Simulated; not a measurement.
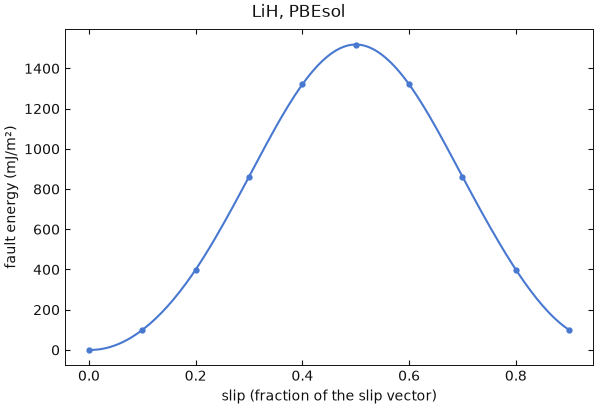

Plotted: fault energy against slip for LiH, space group Fm-3m (No. 225).

Structure:
```
CELL_PARAMETERS angstrom
3.97914 0.00000 0.00000
0.00000 1.98957 -1.98957
0.00000 7.95829 7.95829
ATOMIC_POSITIONS crystal
Li 0.00000 0.00000 0.18750
Li 0.50000 0.50000 0.31250
Li 0.00000 0.00000 0.43750
Li 0.50000 0.50000 0.56250
Li 0.00000 0.00000 0.68750
Li 0.50000 0.50000 0.81250
Li 0.00000 0.00000 0.93750
Li 0.50000 0.50000 0.06250
H 0.50000 0.00000 0.18750
H 0.00000 0.50000 0.31250
H 0.50000 0.00000 0.43750
H 0.00000 0.50000 0.56250
H 0.50000 0.00000 0.68750
H 0.00000 0.50000 0.81250
H 0.50000 0.00000 0.93750
H 0.00000 0.50000 0.06250
```

Calculation: rigid slide of a crystal across a plane by tilting cell vector c, one fault a cell, unrelaxed, by plane-wave density functional theory with PAW datasets, free energies less that of the undisturbed cell; scalar-relativistic. Level: PBEsol, no spin polarisation.

wave cutoff 420 eV; k mesh 6×8×2; occupations Gaussian; smearing width 0.05 eV; k shift (0, 0, 0) (mesh steps); start relaxed; height of the cut 0 (fraction of cell vector c); slip vector (0, 1) (multiples of cell vectors a and b).

The points at slip 0.6, 0.7, 0.8 and 0.9 follow from computed ones by symmetry.

From this curve and the settings, what does the calculation give for the shear traction and gap on the k mesh at the same points?

The shear traction goes from 0.00 GPa at slip 0.0 to −7.10 GPa at 0.9, not monotonically, with a high of 17.79 GPa at 0.3 and a low of −17.79 GPa at 0.7. The gap on the k mesh stays open and runs from 2.727 eV at slip 0.0 to 2.461 eV at 0.9, with its least value, 2.088 eV, at 0.3.

```csv
slip (fraction of the slip vector),shear traction (GPa),gap on the k mesh (eV)
0.0,0.00,2.727
0.1,7.10,2.461
0.2,14.07,2.231
0.3,17.79,2.088
0.4,13.16,2.092
0.5,0.00,2.222
0.6,-13.16,2.092
0.7,-17.79,2.088
0.8,-14.07,2.231
0.9,-7.10,2.461
```

Run times: 6 of the runs behind this (PBEsol single point; inputs of 16 atoms) took 3 to 3.8 s of wall time each (median 3.1 s), on 2 threads of Intel Xeon at 2.6 GHz (Ice Lake). Launch command: `dft run input.yaml --threads 2 --pin off --max-ram 5120MiB --backend cpu --events-out ev --progress --plain --runs-dir out`. The hosts were shared, so the times are rough. The program was a development build.
